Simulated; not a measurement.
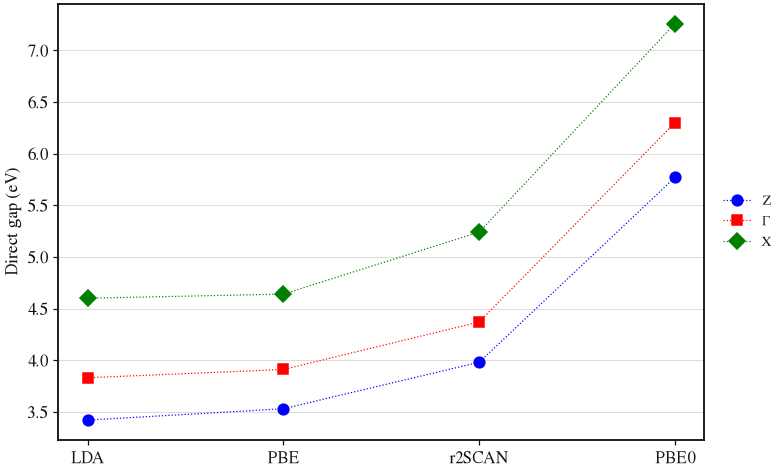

Direct gap at each named k point, by several methods on one cell of SrLaGaO$_{4}$, space group I4mm (No. 107), 7 atoms in the primitive cell, relaxed with r2SCAN; a = 3.849 Å, c = 12.573 Å (tetragonal axes). All runs are without spin-orbit coupling and carry no moments. In reduced coordinates of the cell that was run, Z is (0.5, 0.5, −0.5) and X is (−0.5, 0.5, 0). The cell is at 4 GPa in PBE. The smallest gap is indirect or lies off these points.

| method | program | Z (eV) | Γ (eV) | X (eV) |
| --- | --- | --- | --- | --- |
| LDA | unnamed code | 3.42 | 3.83 | 4.60 |
| PBE | unnamed code | 3.53 | 3.91 | 4.64 |
| r2SCAN | unnamed code | 3.98 | 4.37 | 5.24 |
| PBE0 | unnamed code | 5.77 | 6.30 | 7.26 |

Question: One method is left out: HSE06. Predict its row. It was run as: HSE06, built-in PAW set, 6×6×6 k mesh, 420 eV cutoff, fixed occupations.

Answer: HSE06 screens off the long-range part of PBE0's exact exchange, so it lies between PBE and PBE0, here 0.74 eV under PBE0 at Z. HSE06 gives 5.03 eV at Z, 5.55 eV at Γ and 6.51 eV at X, which is +1.50 eV from PBE at Z.

Question: Does HSE06 open these direct gaps by one amount over PBE?

Answer: The shifts are +1.50 eV at Z, +1.64 eV at Γ and +1.87 eV at X, and at points that aren't plotted +2.72 eV (N), +2.19 eV (P), +2.47 eV (Σ) and +1.93 eV (Y): over the named points that both runs hold, a spread of 1.22 eV on a mean of 2.05 eV, so one shift doesn't describe them.

Question: How do the methods rank at Z?

Answer: From low to high: LDA 3.42, PBE 3.53, r2SCAN 3.98, HSE06 5.03, PBE0 5.77 eV.

Settings. LDA: built-in PAW set, 10×10×10 k mesh, 420 eV cutoff, fixed occupations. PBE: built-in PAW set, 10×10×10 k mesh, 420 eV cutoff, Fermi-Dirac smearing of 0.02 eV. r2SCAN: built-in PAW set, 10×10×10 k mesh, 500 eV cutoff, fixed occupations. PBE0: built-in PAW set, 6×6×6 k mesh, 420 eV cutoff, fixed occupations.

These are five of the 6 methods that were run on this cell. The cell comes from a database of computed structures, and whether it is the stable form of this composition wasn't checked. LDA, r2SCAN, HSE06 and PBE0: the PAW data sets were made with another functional. LDA, PBE and r2SCAN: semilocal functionals put the empty 4f levels of La too low. LDA, GGA and most meta-GGA functionals understate gaps. Over all k points computed the smallest gap is 3.18 eV in LDA, 3.31 eV in PBE, 3.75 eV in r2SCAN, 4.78 eV in HSE06 and 5.52 eV in PBE0, from the valence top at a point off the named ones to the conduction bottom at Z. In reduced coordinates of the cell that was run, N is (0, 0.5, −0.5), P is (−0.25, 0.75, −0.25), Σ is (−0.273, 0.273, −0.273) and Y is (−0.5, 0.5, −0.047).

Wall-clock times with 7 atoms in the input: LDA single point, 18 s on 2 threads; PBE band structure, 22 s on 2 threads; r2SCAN single point, 37 s on 2 threads; PBE0 single point, 2.3 min on one NVIDIA H100 GPU, with 2 threads; HSE06 single point, 3.9 min on one NVIDIA H100 GPU, with 2 threads. They ran on 2 threads of AMD EPYC 7R13 (Zen 3), plus one NVIDIA H100 GPU for 2 of the runs. This isn't a like-for-like benchmark. The hosts were shared, and the program was a development build.
